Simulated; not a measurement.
Here is a crystal structure:

```yaml
crystal:
  lattice:
    - [4.46881, 0.00000, 0.00000]
    - [0.00000, 10.18875, 0.00000]
    - [0.00000, 0.00000, 25.43758]
  atoms:
    - { symbol: Bi, position: [0.50000, 0.39481, 0.29739] }
    - { symbol: Bi, position: [0.00000, 0.19205, 0.31138] }
    - { symbol: Te, position: [0.50000, 0.91824, 0.36236] }
    - { symbol: Te, position: [0.00000, 0.71735, 0.38077] }
    - { symbol: Te, position: [0.50000, 0.51591, 0.40405] }
    - { symbol: Bi, position: [0.00000, 0.25719, 0.43158] }
    - { symbol: Bi, position: [0.50000, 0.05769, 0.46310] }
    - { symbol: Te, position: [0.00000, 0.81434, 0.52479] }
    - { symbol: Te, position: [0.50000, 0.59114, 0.54047] }
    - { symbol: Te, position: [0.00000, 0.38990, 0.54984] }
    - { symbol: Bi, position: [0.50000, 0.14007, 0.59840] }
    - { symbol: Bi, position: [0.00000, 0.93819, 0.62844] }
    - { symbol: Te, position: [0.50000, 0.66102, 0.65926] }
    - { symbol: Te, position: [0.00000, 0.47018, 0.68332] }
    - { symbol: Te, position: [0.50000, 0.26693, 0.70261] }
```

> Characterise the structure given above.

Its composition is Bi$_{2}$Te$_{3}$. In the cell are 6 Bi, 9 Te, which makes 3 formula units.

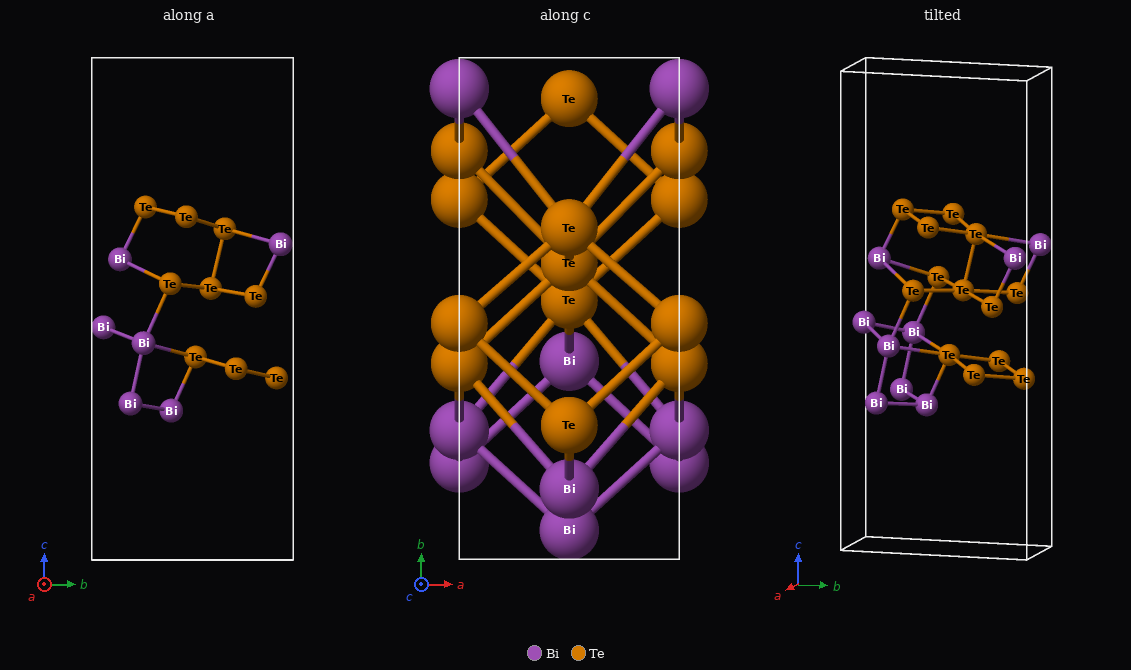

This ball-and-stick model is shown along the a axis, along the c axis and slightly off an axis. The simulation cell is drawn as a box. Colours: bismuth purple, tellurium orange.

The model was built from a structure based on an entry of the Crystallography Open Database, from which, or from its relaxed cell, a slab was cut. Earlier steps of the study, as a rule a relaxation of our own, may have changed the cell and positions, so they can lie some per cent off the listed ones. It was run through an electronic-structure code as a DFT input.

A run of the PBE single point behind this (15 atoms in its input) needed 4.6 min on 8 threads of Arm Neoverse V2, with a peak memory of 10 GiB. Launch command: `dft run input.yaml --threads 8 --pin off --max-ram 15360MiB --backend cpu --events-out ev --progress --plain --runs-dir out`. The host was shared, and the program was a development build.
